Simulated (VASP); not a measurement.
# MgAl2Ge2 (P-3m1) in VASP: further runs, part 2 of 2

VASP 6.6.1. Earlier steps stand in the parts before.

**3. Single point, PBEsol**

Contents of run.py:

```python
from ase.calculators.vasp import Vasp
from ase.dft.bandgap import bandgap
from ase.spacegroup import crystal

atoms = crystal(
    ['Ge', 'Al', 'Mg'],
    basis=[[0.3333333333, 0.6666666667, 0.24304922], [0.3333333333, 0.6666666667, 0.63241224], [0.0, 0.0, 0.0]],
    spacegroup=164,
    setting=1,
    cellpar=[4.0935563, 4.0935563, 6.7541186, 90.0, 90.0, 120.0],
    primitive_cell=True,
)
calc = Vasp(
    directory='calc',
    xc='pbesol',
    pp='PBE',
    setups='minimal',
    prec='Accurate',
    encut=500,
    ediff=1e-06,
    ismear=0,
    sigma=0.05,
    lreal=False,
    lasph=True,
    nelm=60,
    algo='Fast',
    isif=2,
    lwave=False,
    lcharg=True,
    lelf=True,
    lvhar=True,
    kpts=[8, 8, 4],
    gamma=True,
)
atoms.calc = calc

print('energy (eV):', atoms.get_potential_energy())
print('free energy (eV):', atoms.get_potential_energy(force_consistent=True))
print('forces (eV/A):')
print(atoms.get_forces())
print('stress (eV/A^3, Voigt):', atoms.get_stress())
print('Fermi level (eV):', calc.get_fermi_level())
gap, top, bottom = bandgap(calc)
print('band gap (eV):', gap, 'from (spin, k, band)', top, 'to', bottom)
```

Potentials or basis: VASP PAW PBE potentials, release 64 (Ge, Al, Mg).

Started as:

```
$ python run.py
```

Output:

```text
energy (eV): -20.1641472
free energy (eV): -20.16513523
forces (eV/A):
[[-0.         -0.         -0.30605728]
 [ 0.          0.          0.30605728]
 [ 0.          0.         -0.03000864]
 [-0.         -0.          0.03000864]
 [-0.          0.          0.        ]]
stress (eV/A^3, Voigt): [-0.00524231 -0.00524231 -0.00053344  0.         -0.          0.        ]
Fermi level (eV): 5.12128749
band gap (eV): 0.0 from (spin, k, band) (None, None, None) to (None, None, None)
```

OUTCAR:

```text
ENCUT = 500.000000
   EDIFF = 1.00e-06
   GGA = PS
   PREC = Accurate
   ISIF = 2
   ISMEAR = 0
   NELM = 60
   LASPH = .TRUE.
   LREAL = .FALSE.

 ion  position               nearest neighbor table
   1  0.333  0.667  0.243-   4 2.51   4 2.51   4 2.51   3 2.63   5 2.88   5 2.88   5 2.88
   2  0.667  0.333  0.757-   3 2.51   3 2.51   3 2.51   4 2.63   5 2.88   5 2.88   5 2.88
   3  0.333  0.667  0.632-   2 2.51   2 2.51   2 2.51   1 2.63   4 2.96   4 2.96   4 2.96   5 3.43
[... 580 lines left out ...]
  energy-cutoff  :      500.00
  volume of cell :       98.02
      direct lattice vectors                 reciprocal lattice vectors
     4.093556300  0.000000000  0.000000000     0.244286368  0.141038800  0.000000000
    -2.046778150  3.545123748  0.000000000     0.000000000  0.282077600  0.000000000
     0.000000000  0.000000000  6.754118600     0.000000000  0.000000000  0.148057809

 POSITION                                       TOTAL-FORCE (eV/Angst)
 -----------------------------------------------------------------------------------
     -0.00000      2.36342      1.64158        -0.000000     -0.000000     -0.306057
      2.04678      1.18171      5.11254         0.000000      0.000000      0.306057
     -0.00000      2.36342      4.27139         0.000000      0.000000     -0.030009
      2.04678      1.18171      2.48273        -0.000000     -0.000000      0.030009
      0.00000      0.00000      0.00000        -0.000000      0.000000      0.000000
 -----------------------------------------------------------------------------------
    total drift:                               -0.000000      0.000000      0.000000

  FREE ENERGIE OF THE ION-ELECTRON SYSTEM (eV)
  ---------------------------------------------------
  free  energy   TOTEN  =       -20.1651352346 eV

  energy  without entropy=      -20.1631591580  energy(sigma->0) =      -20.16414720
```

INCAR:

```text
ENCUT = 500.000000
SIGMA = 0.050000
EDIFF = 1.00e-06
ALGO = Fast
GGA = PS
PREC = Accurate
ISIF = 2
ISMEAR = 0
NELM = 60
LASPH = .TRUE.
LCHARG = .TRUE.
LELF = .TRUE.
LVHAR = .TRUE.
LWAVE = .FALSE.
LREAL = .FALSE.
```

Wall time 28 s (1 thread of AMD EPYC 9R14 (Zen 4), shared host); peak memory 0.2 GiB.

What came out:

| Item | Value |
| --- | --- |
| Free energy | -20.1651 eV |
| Pressure | 0.6 GPa |
| Largest force | 0.306 eV/Å |
| Band gap on the k mesh | none (metal or under the smearing width) |

Forces on the atoms (eV/Å):
```
Ge   0.000  0.000 -0.306
Ge   0.000  0.000  0.306
Al   0.000  0.000 -0.030
Al   0.000  0.000  0.030
Mg   0.000  0.000  0.000
```

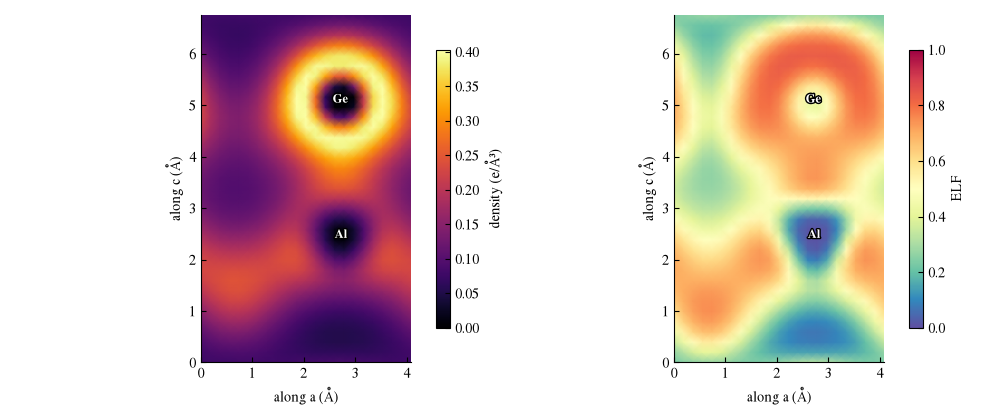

Density (left) and ELF (right) in the ac plane at y = 0.333 (fractional), which holds Ge and Al. Only atoms in the plane are labelled. Both are smooth PAW fields of the valence electrons: close to the nuclei they are not physical.

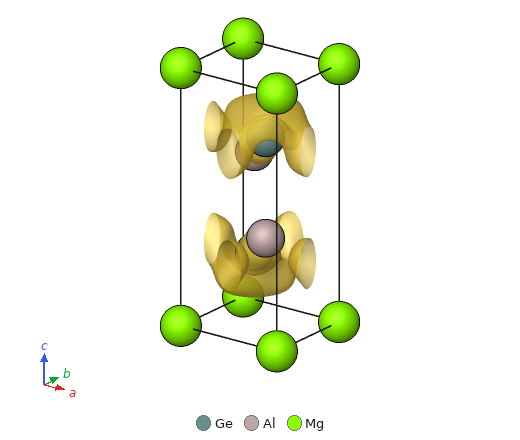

Surface of ELF = 0.78, just under the lower of the main maxima, in one cell; it is cut at the cell's faces.

Maxima of ELF: 0.87 on the Ge–Al line, 1.2 Å from Ge; 0.84 in the shell around Ge, 0.9 Å from Ge; 0.74 on the Al–Ge line, 1.1 Å from Al.

Caveat: the PAW data sets were made with another functional, which shifts forces and pressure a little.
